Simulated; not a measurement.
# Mending a single-point calculation on HgTe

System: HgTe (Cmcm, 4 atoms in the cell).
Method of run 1: DFT, PBE, plane waves, PAW.

The structure derives from a Materials Project entry. Text and figures count atoms from 1; the logs count them from 0 in places.

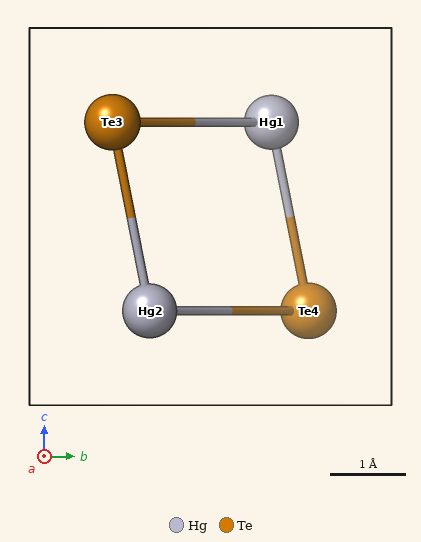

Figure 1. The input geometry (ball-and-stick view of the cell of the calculation, along the a axis; atoms are numbered from 1 in the order of the input).

### Input, run 1
```yaml
crystal:
  lattice:
    - [3.1954894603, -3.7469798106, 0.0]
    - [3.1954894603, 3.7469798106, 0.0]
    - [0.0, 0.0, 5.0656592388]
  atoms:
    - { symbol: Hg, position: [0.3319444959, 0.6680555041, 0.75] }
    - { symbol: Hg, position: [0.6680555041, 0.3319444959, 0.25] }
    - { symbol: Te, position: [0.7707545029, 0.2292454971, 0.75] }
    - { symbol: Te, position: [0.2292454971, 0.7707545029, 0.25] }
basis:
  ecutwfc: 420
kpoints:
  mp_grid: { grid: [12, 12, 10] }
hamiltonian:
  xc: pbe
scf:
  occupations: { method: gaussian, width: 0.15 }
  max_iter: 100
output:
  forces: true
  eigenvalues: true
  stress: true
magnetization:
  spin_polarized: many
```

Command:
```bash
dft run input.yaml --threads 1 --pin off --max-ram 2560MiB --backend cpu --events-out ev --progress --plain --runs-dir out
```

Hardware: 1 thread of AMD EPYC (Zen 5), 64 GiB of memory available, shared host.

### Output (run 1)
```
Error: YAML parse error: error: line 25 column 19: invalid boolean (strict mode expects true/false)
  --> <input>:25:19
   |
23 |   stress: true
24 | magnetization:
25 |   spin_polarized: many
   |                   ^ invalid boolean (strict mode expects true/false)
```

**Diagnose this run and give a change of the input that cures it.**

A setting was made wrong on purpose: a value of the wrong type (`magnetization.spin_polarized`). The program refused the input: “YAML parse error: error: line 25 column 19: invalid boolean (strict mode expects true/false) --> <input>:25:19 | 23 | stress: true 24 | magnetization: 25 | spin_polarized: many | ^ invalid boolean (strict mode expects true/false)”

A run of the same system that converges differs from this input as follows (lines with − go, lines with + come):
```diff
-  max_iter: 100
-magnetization:
-  spin_polarized: many
```

### Output, shortened to warnings, some set-up lines, iterations and results (run 2)
```
Basis set: ecut = 420 eV, 2363 PW (Γ), exchange–correlation on 72×72×72 points (8 copies of the dense FFT grid, shifted against one another)
Symmetry: 8 space group operations
k-points: 258 of 1440
Initial density: superposition of atomic densities (neutral atoms: chi_scale 0, normalization atom), corrected by the library's trained network
[...]
SCF iter   1: F=—  HF=-41586.084725 eV  |F-HF|=—  |Δ(HF+E_count)|=         —  Δρ=1.58e-3  dr2=3.87e-3  ethr=1.77e-3  ⟨swp⟩=7.6  Hψ=47854  notcnv=0  defer=11
SCF iter   2: F=—  HF=-41586.085724 eV  |F-HF|=—  |Δ(HF+E_count)|=   9.98e-4  Δρ=7.74e-4  dr2=9.79e-4  ethr=5.38e-6  ⟨swp⟩=3.3  Hψ=25404  notcnv=0  defer=12
SCF iter   3: F=—  HF=-41586.085566 eV  |F-HF|=—  |Δ(HF+E_count)|=   1.58e-4  Δρ=3.29e-4  dr2=2.00e-4  ethr=1.36e-6  ⟨swp⟩=2.0  Hψ=18011  notcnv=0  defer=12
SCF iter   4: F=—  HF=-41586.085520 eV  |F-HF|=—  |Δ(HF+E_count)|=   4.58e-5  Δρ=1.14e-4  dr2=2.32e-5  ethr=2.78e-7  ⟨swp⟩=2.0  Hψ=18002  notcnv=0  defer=12
SCF iter   5: F=—  HF=-41586.085506 eV  |F-HF|=—  |Δ(HF+E_count)|=   1.40e-5  Δρ=3.67e-5  dr2=1.42e-6  ethr=3.22e-8  ⟨swp⟩=2.0  Hψ=15030  notcnv=0  defer=12
SCF iter   6: F=—  HF=-41586.085506 eV  |F-HF|=—  |Δ(HF+E_count)|=   2.75e-7  Δρ=1.06e-5  dr2=1.66e-7  ethr=1.98e-9  ⟨swp⟩=2.0  Hψ=18009  notcnv=0  defer=12
SCF iter   7: F=-41586.085506 eV  HF=-41586.085506 eV  |F-HF|=1.80e-9  |Δ(HF+E_count)|=   2.48e-8  Δρ=2.02e-6  dr2=4.39e-9  ethr=1.39e-10  ⟨swp⟩=10.2  Hψ=49613  notcnv=0
SCF 1 converged in 7 iterations: F = -41586.085506 eV  dr2 = 4.39e-9
SCF converged after 7 iterations
Free energy (F): -41586.085506 eV
Harris-Foulkes:  -41586.085506 eV  (|F-HF|=1.80e-9)
Internal energy: -41586.061804 eV  (E = F + TS)
E sigma→0 (E₀):  -41586.073655 eV
Entropy (-TS):   -0.023702 eV (-5.925 meV/atom)
Fermi energy:    10.185560 eV
--- Per-component energies (eV) ---
  E_band       = -1439.458515
  E_kinetic    = 1571.956879
  E_local      = -8857.022712  (includes V_loc(G=0)·N_el)
  E_nonlocal   = -475.527266
  E_hartree    = 4349.282461
  E_xc         = -690.572605
  E_vxc        = -734.406620  (∫ρ·V_xc dr)
  E_paw        = -29213.791857  (= ΣΔE_a)
  E_vpaw       = -1643.028481  (= ΣTr[D̂ρ^β])
  E_aug_tail   = 0.001533  (compensation charges beyond the density's cutoff)
  E_ewald      = -8270.388237
  E_smearing   = -0.023702  (= −TS)
  E_closure    = 0.000000  (closes the sum)
  Σ components = -41586.085506   (vs F -41586.085506, Δ=0.00e0)
--- Forces (eV/Å), atoms counted from 1 ---
  atom   1  Hg     0.00000000    -0.66038733     0.00000000
  atom   2  Hg     0.00000000     0.66038733     0.00000000
  atom   3  Te     0.00000000    -0.99063741     0.00000000
  atom   4  Te     0.00000000     0.99063741     0.00000000
  max |Σ_I F_I| component: 0.00e0 eV/Å
--- Stress (GPa, compression-positive) ---
        1.083443       0.000000       0.000000
        0.000000       1.913752       0.000000
        0.000000       0.000000      16.823522
  P = ⅓ Tr σ = 6.6069 GPa (66.069 kbar)
```

### The two runs side by side

| quantity | run 1 | run 2 |
| --- | --- | --- |
| outcome | refused | converged |
| free energy per atom (eV) | – | −10396.5214 |
| gap on the mesh (eV) | – | 0.00 |
| pressure (GPa) | – | 6.61 |
| volume per atom (Å³) | – | 30.33 |
| largest force (eV/Å) | – | 0.991 |
| SCF iterations | – | 7 |
| irreducible k-points | – | 258 |
| plane waves at Γ | – | 2363 |

Notes on run 2: Spin–orbit coupling is left out, which matters for Hg.
